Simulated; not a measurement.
# Molecular dynamics of GdAlGe (part 6 of 6)

Continued. System: GdAlGe (disordered cell, 18 atoms in the cell). Method: DFT PBEsol, scalar-relativistic, plane waves, PAW, spin-polarised; cutoff 420 eV, 1×1×1 k-mesh, Gaussian smearing of 0.1 eV, collinear spins. The structure derives from a Materials Project entry. It belongs to a series of runs on one base structure; here: melt, thermostat set to 2040 K.

Geometry of the input (Å; fractional positions):
```
7.3189  0.0000  0.0000
0.0000  7.3189  0.0000
0.0000  0.0000  7.3189
Al 0.5101  0.4915  0.7770
Al 0.8676  0.4292  0.4116
Al 0.1433  0.1674  0.3177
Al 0.1263  -0.0270  0.7001
Al 0.7462  0.8870  0.7798
Al 1.0105  0.9590  0.0551
Gd 0.5504  0.1024  0.4425
Gd 0.3145  0.5366  0.3453
Gd 0.6320  0.7408  0.1319
Gd 0.4209  0.0553  -0.0446
Gd 0.1771  0.3220  0.9785
Gd 0.7180  0.3111  0.0670
Ge -0.0431  0.7698  0.4522
Ge 0.6096  0.7131  0.5193
Ge 0.7941  0.2408  0.7205
Ge 0.2326  0.2959  0.6143
Ge 0.2755  0.7110  -0.0208
Ge 0.9598  0.6166  0.0432
```

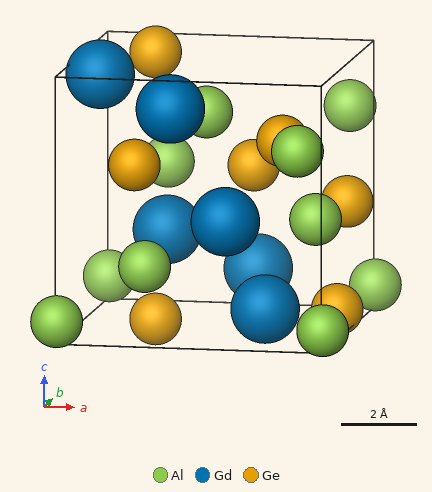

**Figure 1.** The geometry at step 115 of the log (spheres-only view of the cell of the calculation, seen slightly off an axis).

Trajectory as extended XYZ (Å, eV, eV/Å), 5 of the 231 frames kept, from step=0 to step=230
```
18
Lattice="7.3189 0.0000 0.0000 0.0000 7.3189 0.0000 0.0000 0.0000 7.3189" Properties=species:S:1:pos:R:3:forces:R:3 step=0 time_fs=0.0 energy=-84039.10185 temperature=1926.7 pressure_GPa=5.60
Al    3.7333    3.5969    5.6867    0.0903   0.0224   0.0505
Al    6.3502    3.1413    3.0128   -0.4488   0.0172   0.3408
Al    1.0484    1.2249    2.3253   -0.0024   0.0166   0.2126
Al    0.9247   -0.1979    5.1238   -0.1488   0.0771  -0.1394
Al    5.4617    6.4921    5.7075    0.0339   0.0611   0.0254
Al    7.3960    7.0189    0.4031    0.0341  -0.0488  -0.0010
Gd    4.0281    0.7492    3.2384    0.4186   0.0368  -0.2068
Gd    2.3021    3.9274    2.5270   -0.3869   0.1785   0.1369
Gd    4.6257    5.4217    0.9657   -0.2113  -0.2439  -0.1056
Gd    3.0807    0.4046   -0.3263    0.0353   0.1916  -0.4736
Gd    1.2964    2.3567    7.1615    0.2102  -0.1353   0.0855
Gd    5.2550    2.2767    0.4906    0.2634   0.0963   0.1477
Ge   -0.3151    5.6343    3.3098   -0.2370   0.0503  -0.6612
Ge    4.4615    5.2194    3.8003   -0.1909   0.0018  -0.0707
Ge    5.8116    1.7622    5.2729    0.0873   0.0055   0.1648
Ge    1.7025    2.1658    4.4960    0.1758  -0.2452   0.1725
Ge    2.0163    5.2035   -0.1524   -0.0072  -0.1878  -0.0820
Ge    7.0249    4.5128    0.3162    0.2842   0.1059   0.4034
18
Lattice="7.3189 0.0000 0.0000 0.0000 7.3189 0.0000 0.0000 0.0000 7.3189" Properties=species:S:1:pos:R:3:forces:R:3 step=58 time_fs=174.0 energy=-84035.01920 temperature=1716.1 pressure_GPa=7.13
Al    4.0614    4.1251    5.8590   -0.5595   0.6366  -0.3903
Al    6.5520    2.8167    3.1198    0.4966  -1.9827  -1.0988
Al    1.5904    1.4037    2.2266    0.6867  -0.0719   1.6021
Al    1.7110   -0.7393    4.3201   -0.3202   0.7324   0.8186
Al    6.2477    6.9736    5.8243    0.1999  -0.4841   0.7400
Al    7.3220    7.3659    1.1724   -1.2800  -2.2969  -0.6896
Gd    4.1952    0.9870    3.2082    0.7512  -0.5796   0.4963
Gd    2.3418    4.0738    2.2358    0.7229   1.1325   0.6944
Gd    4.6975    5.9009    1.1496   -1.1456   0.1240  -0.6284
Gd    3.3620    0.5349   -0.4496   -1.4879  -0.3669  -1.7834
Gd    0.9081    2.3484    7.1103    0.7596   0.2558  -1.3055
Gd    4.9740    2.4311    0.5095    0.7748  -0.2595   1.5929
Ge   -0.5349    5.0375    3.3367    1.3557   2.5294  -0.7249
Ge    4.5259    5.6442    3.9487   -1.0654   0.1604   0.6031
Ge    5.8429    2.0882    5.3638   -0.3361  -0.0500  -0.1465
Ge    2.3576    2.4687    4.4978   -0.4971  -0.2788   0.6421
Ge    1.8995    5.6117   -0.1502   -0.9678  -0.6043  -0.2578
Ge    6.7388    4.4654    0.4387    1.9123   1.4034  -0.1642
18
Lattice="7.3189 0.0000 0.0000 0.0000 7.3189 0.0000 0.0000 0.0000 7.3189" Properties=species:S:1:pos:R:3:forces:R:3 step=115 time_fs=345.0 energy=-84036.68830 temperature=1755.4 pressure_GPa=6.35
Al    3.3892    3.9290    5.8061   -0.0435   0.6372   0.1486
Al    6.5850    2.9305    3.1423    1.3800  -0.1170  -0.9745
Al    2.1590    1.5273    1.9423   -0.4885  -0.9972  -0.3384
Al    1.7374   -0.3579    3.8836    0.2720   0.5848  -0.0747
Al    6.6261    7.5177    5.4772   -0.3118   0.0830  -0.0309
Al    7.3599    7.3197    0.6219   -0.3629  -0.1119   1.5330
Gd    4.4855    0.9857    3.3419    0.5099   0.7428   1.1138
Gd    2.2480    4.2451    2.4990   -0.5706   0.2357   0.5324
Gd    4.3759    6.1245    1.1859   -0.1508  -0.7446  -0.9321
Gd    3.0381    0.6664   -0.8826    0.1949  -0.2546  -0.7814
Gd    0.7491    2.4745    7.0013    1.0712   1.5529   0.6955
Gd    5.2725    2.5482    0.7090   -1.5530  -0.1166  -0.8602
Ge   -0.3647    5.4612    3.2145   -0.2247   0.7243  -0.6667
Ge    4.3398    5.6905    4.0806   -0.6695  -0.8810   1.0353
Ge    5.6946    2.8297    5.2797   -1.5795  -0.7164   1.5746
Ge    1.7230    2.3076    4.5758    0.9221  -0.0561  -1.9830
Ge    1.6486    5.6356   -0.2155    1.8258  -1.1952  -0.0795
Ge    6.8063    4.8135    0.3631   -0.2209   0.6296   0.0875
18
Lattice="7.3189 0.0000 0.0000 0.0000 7.3189 0.0000 0.0000 0.0000 7.3189" Properties=species:S:1:pos:R:3:forces:R:3 step=172 time_fs=516.0 energy=-84036.68923 temperature=1325.3 pressure_GPa=8.83
Al    3.4964    4.1458    6.3764    0.3492  -0.7298  -0.7359
Al    7.4296    1.5655    3.5616   -2.0396   1.6514  -0.2786
Al    2.1107    1.6528    1.8371    1.4228  -0.1810   0.7899
Al    1.9204    0.1136    3.9776    0.6061  -1.7357  -0.6863
Al    6.7633    6.9294    5.5309    0.1233   0.0725   0.1485
Al    7.8025    7.3921    0.7448   -1.7577   0.0122   1.2912
Gd    4.5630    0.9857    3.5109    0.4478  -0.4439  -1.0163
Gd    2.0989    4.5722    2.2710   -1.0349  -0.9428   0.9628
Gd    4.6015    5.9871    1.3515   -1.5285   1.6039  -0.4870
Gd    2.8134    0.7817   -0.7314    0.5214  -0.2722  -0.7213
Gd    0.7097    2.6106    6.8206    0.8092  -0.0523  -1.1556
Gd    5.3417    2.5049    1.0436   -1.1546   0.2458   2.4978
Ge   -0.4956    5.9418    2.8157    0.9843  -0.2150   0.3921
Ge    3.9304    5.7571    4.3019    0.3458  -0.5073   0.3493
Ge    5.3553    1.9403    5.7686    0.6879   0.7331   0.5296
Ge    2.3691    2.5393    4.5309   -0.1998   1.3760  -1.1280
Ge    1.6635    5.7110   -0.3839    0.4736  -1.8284  -0.5061
Ge    6.5410    4.6746    0.1841    0.9433   1.2135  -0.2459
18
Lattice="7.3189 0.0000 0.0000 0.0000 7.3189 0.0000 0.0000 0.0000 7.3189" Properties=species:S:1:pos:R:3:forces:R:3 step=230 time_fs=690.0 energy=-84035.73750 temperature=2049.0 pressure_GPa=7.53
Al    4.0348    3.6183    5.9639   -1.9338   0.2013   0.8383
Al    7.2103    2.1428    3.5707   -1.4776  -0.0416  -1.0654
Al    2.2986    1.9573    1.5080    0.6746  -1.1765   1.7518
Al    1.7607   -0.0913    3.8564    0.1833   0.4969  -1.8149
Al    7.0982    6.7565    5.4136   -0.1057   0.2751   1.8833
Al    7.8520    7.6002    1.3218   -0.8851  -0.6035  -0.3443
Gd    4.4762    0.9817    3.4462    0.1203  -1.0513  -0.2895
Gd    2.5973    4.6423    2.0890   -1.4683  -0.6006   1.9340
Gd    4.6067    6.3374    1.3935    1.1891   0.3203  -1.1618
Gd    2.8583    0.4661   -1.0658    0.1112   0.0230   0.7171
Gd    1.0535    2.7201    6.6362   -0.6519  -0.9310  -0.5953
Gd    5.1016    2.3712    1.0430    0.4137   1.0582   1.2057
Ge   -0.5284    5.8699    3.0439    0.1776  -0.7483  -0.8957
Ge    4.0882    5.4883    4.5580   -0.0796   1.7193  -1.1492
Ge    5.6005    1.9015    5.7047    1.4266  -0.8885   0.8068
Ge    2.0529    2.7233    4.1151    2.6895   0.0708  -0.1409
Ge    1.6350    5.4633   -0.1826    0.1762   0.8881  -1.8445
Ge    6.5286    4.5240   -0.1071   -0.5599   0.9884   0.1649
```

Summary

```tsv
quantity	value
outcome	finished
mean temperature over the second half	2012 K
trajectory	230 steps, 690 fs
ensemble	nvt_langevin
temperature in the input	2040 K
time step	3.0 fs
electrons treated	210
potential energy (free energy of the electrons) (last step)	−84035.7375 eV
Fermi energy (last step)	11.193 eV
gap on the k-point mesh (last step)	0.07 eV
net moment of the cell (last step)	44.00 μB
integrated absolute moment (last step)	44.67 μB
pressure (without the kinetic term) (last step)	6.23 GPa
largest force (length of the vector) (last step)	2.694 eV/Å
hardware	8 threads of Intel Xeon @ 2.50GHz (Skylake/Cascade Lake), 32 GiB of memory available, shared host
wall time	10 min (CPU time 66 min)
peak memory	0.85 GiB
```

Notes

The k-point mesh is coarse (a preliminary or cheap run), so energies and forces are approximate. The electronic state found may not be the lowest one. Warnings of the run: the SCF threshold is loose for the printed forces; the SCF threshold is looser than advised for the printed stress. So coarse a mesh can miss the band edges, so the true gap of this method can be much smaller, or zero.
